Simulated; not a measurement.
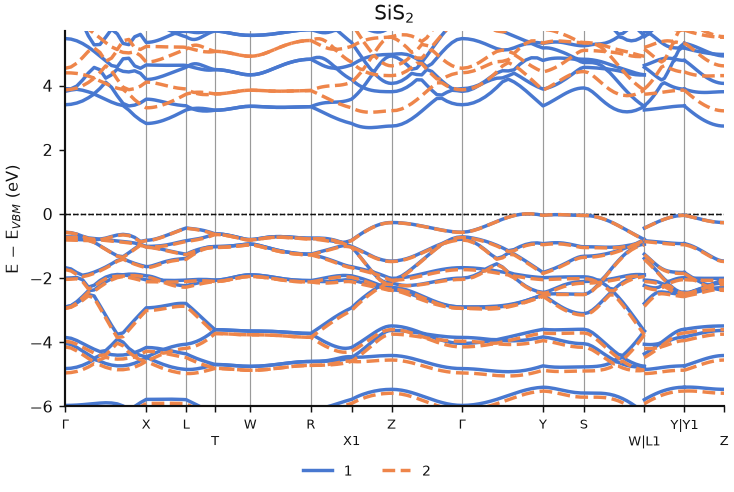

Band structures of SiS₂, space group Ibam (No. 72), 6 atoms in the primitive cell (a = 6.18 Å, b = 6.18 Å, c = 6.18 Å, α = 126.51°, β = 78.94°, γ = 126.64°), by two methods on the same cell. Each is counted from its own valence-band top.

### Which curve is which? The methods: r2SCAN, PBEsol.

1 is PBEsol; 2 is r2SCAN. PBEsol gives a gap of 2.69 eV along the path and r2SCAN gives a gap of 3.17 eV along the path.

Settings. PBEsol: built-in PAW, no spin polarisation, no spin-orbit coupling, 7×7×7 k mesh, 420 eV cutoff, Fermi-Dirac smearing of 0.05 eV. r2SCAN: built-in PAW, no spin polarisation, no spin-orbit coupling, 7×7×7 k mesh, 500 eV cutoff, Fermi-Dirac smearing of 0.05 eV.

In reduced coordinates of the cell that was run, X is (0.335, 0.335, −0.335), L is (0.5, 0.17, −0.5), T is (0.5, 0, −0.5), W is (0.25, 0.25, −0.75), R is (0, 0.5, −0.5), X1 is (−0.335, 0.665, −0.665), Z is (−0.5, 0.5, −0.5), Y is (0.335, −0.335, −0.335), S is (0, 0, −0.5), L1 is (0.5, −0.17, −0.5) and Y1 is (−0.335, 0.335, −0.665). The PAW data sets were made with another functional. LDA, GGA and most meta-GGA functionals understate gaps.

Wall-clock times with 6 atoms in the input: PBEsol band structure, 45 s; r2SCAN band structure, 1.9 min. They ran on 2 threads of Intel Xeon at 2.5 GHz (Skylake/Cascade Lake). This isn't a like-for-like benchmark. The hosts were shared, and the program was a development build.
